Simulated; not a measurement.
LiZn17O18 (cell with a defect)

Input file:

```
crystal:
  lattice:
    - [4.8457751264, -2.7977095737, -5.2139362918]
    - [-4.8457751264, -2.7977095736, -5.2139362918]
    - [0.0, 5.5954191473, -5.2139362918]
  atoms:
    - { symbol: Li, position: [0.2775649185, 0.2775649185, 0.9442315852], spin: 0.2 }
    - { symbol: Zn, position: [0.9442315852, 0.2775649185, 0.2775649185] }
    - { symbol: Zn, position: [0.6108982519, 0.9442315852, 0.9442315852] }
    - { symbol: Zn, position: [0.6108982519, 0.2775649185, 0.6108982519] }
    - { symbol: Zn, position: [0.2775649185, 0.9442315852, 0.2775649185] }
    - { symbol: Zn, position: [0.9442315852, 0.6108982519, 0.9442315852] }
    - { symbol: Zn, position: [0.9442315852, 0.9442315852, 0.6108982519] }
    - { symbol: Zn, position: [0.6108982519, 0.6108982519, 0.2775649185] }
    - { symbol: Zn, position: [0.2775649185, 0.6108982519, 0.6108982519] }
    - { symbol: Zn, position: [0.222009363, 0.5553426963, 0.222009363] }
    - { symbol: Zn, position: [0.8886760297, 0.5553426963, 0.5553426963] }
    - { symbol: Zn, position: [0.5553426963, 0.222009363, 0.222009363] }
    - { symbol: Zn, position: [0.5553426963, 0.5553426963, 0.8886760297] }
    - { symbol: Zn, position: [0.222009363, 0.222009363, 0.5553426963] }
    - { symbol: Zn, position: [0.8886760297, 0.8886760297, 0.222009363] }
    - { symbol: Zn, position: [0.8886760297, 0.222009363, 0.8886760297] }
    - { symbol: Zn, position: [0.5553426963, 0.8886760297, 0.5553426963] }
    - { symbol: Zn, position: [0.222009363, 0.8886760297, 0.8886760297] }
    - { symbol: O, position: [0.151220637, 0.151220637, 0.8178873037], spin: 0.2 }
    - { symbol: O, position: [0.8178873037, 0.151220637, 0.151220637] }
    - { symbol: O, position: [0.4845539703, 0.8178873037, 0.8178873037] }
    - { symbol: O, position: [0.4845539703, 0.151220637, 0.4845539703] }
    - { symbol: O, position: [0.151220637, 0.8178873037, 0.151220637] }
    - { symbol: O, position: [0.8178873037, 0.4845539703, 0.8178873037] }
    - { symbol: O, position: [0.8178873037, 0.8178873037, 0.4845539703] }
    - { symbol: O, position: [0.4845539703, 0.4845539703, 0.151220637] }
    - { symbol: O, position: [0.151220637, 0.4845539703, 0.4845539703] }
    - { symbol: O, position: [0.0956650815, 0.4289984148, 0.0956650815], spin: 0.2 }
    - { symbol: O, position: [0.7623317481, 0.4289984148, 0.4289984148] }
    - { symbol: O, position: [0.4289984148, 0.0956650815, 0.0956650815], spin: 0.2 }
    - { symbol: O, position: [0.4289984148, 0.4289984148, 0.7623317481], spin: 0.2 }
    - { symbol: O, position: [0.0956650815, 0.0956650815, 0.4289984148] }
    - { symbol: O, position: [0.7623317481, 0.7623317481, 0.0956650815] }
    - { symbol: O, position: [0.7623317481, 0.0956650815, 0.7623317481] }
    - { symbol: O, position: [0.4289984148, 0.7623317481, 0.4289984148] }
    - { symbol: O, position: [0.0956650815, 0.7623317481, 0.7623317481] }
  host:
    lattice:
      - [3.2305167509, 0.0, 0.0]
      - [-1.6152583754, 2.7977095737, 0.0]
      - [0.0, 0.0, 5.2139362918]
    atoms:
      - { symbol: Zn, position: [0.6666666667, 0.3333333333, 0.5006385777] }
      - { symbol: Zn, position: [0.3333333333, 0.6666666667, 0.0006385777] }
      - { symbol: O, position: [0.6666666667, 0.3333333333, 0.8796714223] }
      - { symbol: O, position: [0.3333333333, 0.6666666667, 0.3796714223] }
basis:
  ecutwfc: 420
  xc_grid: 2
kpoints:
  mp_grid: { grid: [2, 2, 2], shift: [0.5, 0.5, 0.5] }
hamiltonian:
  xc: pbesol
scf:
  occupations: { method: gaussian, width: 0.02 }
  lower_state_search: "off"
output:
  forces: true
  stress: false
  eigenvalues: true
  populations: true
  charged_corrections:
    defect_position: [0.27756492, 0.27756492, 0.94423159]
    epsilon: [[10.1303, 0.0, 0.0], [0.0, 10.1303, 0.0], [0.0, 0.0, 10.993]]
  write_density: true
  write_potential: true
  elf: true
  volumetric_format: npy
magnetization:
  spin_polarized: true
relax:
  adjacent_minimum: "off"
  f_tol: 0.03
  max_steps: 40
```

Command:

```sh
dft run input.yaml --threads 8 --pin off --max-ram 16384MiB --backend cpu --events-out ev --progress --plain --runs-dir out
```

The fields are those of the run's last geometry, not of the input's.

The program warned that a starting moment wasn't kept; spin-polarised, but the moments vanished.

The calculation used DFT PBEsol, scalar-relativistic, plane waves, PAW.

In a PAW calculation such maps are meaningful between the atoms, not at the nuclei.

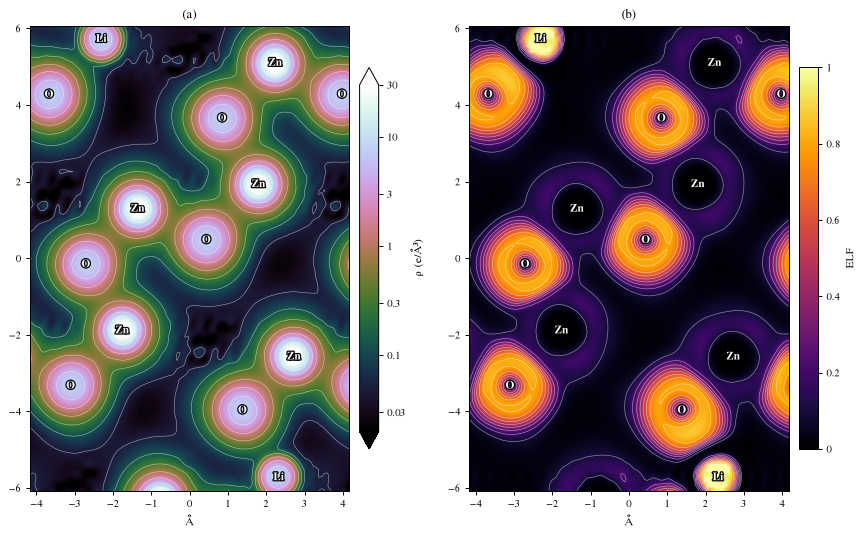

Figure 1. (a) valence pseudo-density; (b) electron localisation function on the (011̄) plane of the calculation cell.

> What does the map show?

- The plane passes through Li, Zn and O nuclei.
- Zn–O (1.94 Å): ρ at the midpoint is about 0.66 e/Å³; the ELF peaks at about 0.80 in the valence shell of O, 0.6 Å from its nucleus, and is about 0.25 at the midpoint: no localised pair shows between them.
- Li–O (1.98 Å): ρ at the midpoint is about 0.35 e/Å³; the ELF peaks at about 0.85 in the valence shell of O, 0.6 Å from its nucleus, and is about 0.60 at the midpoint.
- Zn–O (1.99 Å): the density is about 0.59 e/Å³ at the midpoint; the ELF peaks at about 0.85 in the valence shell of O, 0.6 Å from its nucleus, and is about 0.25 at the midpoint; no shared electron pair shows on this line.
- The density dies away to nearly zero in the voids.
- The features right at Li lie inside the PAW spheres, where the map follows smoothed inner orbitals and isn't to be read closely.

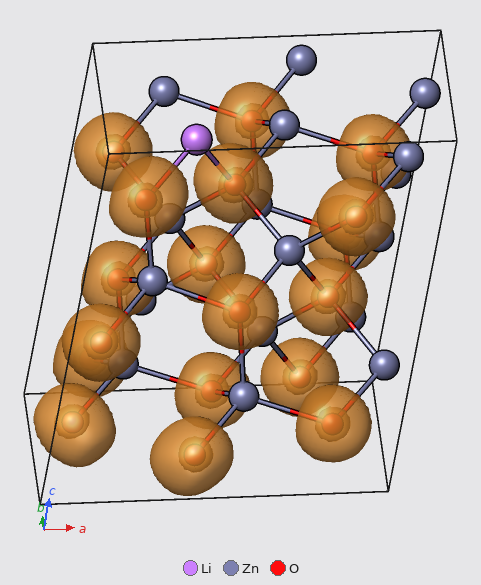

Figure 2. Isosurface of the electron localisation function at 0.7 (orange), seen at an oblique angle. Only the valence region is drawn (cores and ρ < 0.01 e/Å³ removed). Sticks mark near contacts.

> What do the ELF domains correspond to?

The ELF exceeds this value in 18 regions wrapped around O (the valence shell of each), counted in one cell of 36 atoms. Regions shared between cells count once.


Zn–O (1.93 Å): the ELF peaks at about 0.80 in the valence shell of O, 0.6 Å from its nucleus, and is about 0.30 at the midpoint; no localised pair shows between them.

> Metal or insulator at this level of theory?

It has no gap at the Fermi level in this calculation.

Cost: the PBEsol relaxation behind this (36 atoms in its input) took 92 s of wall time on 8 threads of Arm Neoverse N1, with a peak memory of 1.9 GiB. The machine was shared, so the time is rough. The program was a development build.
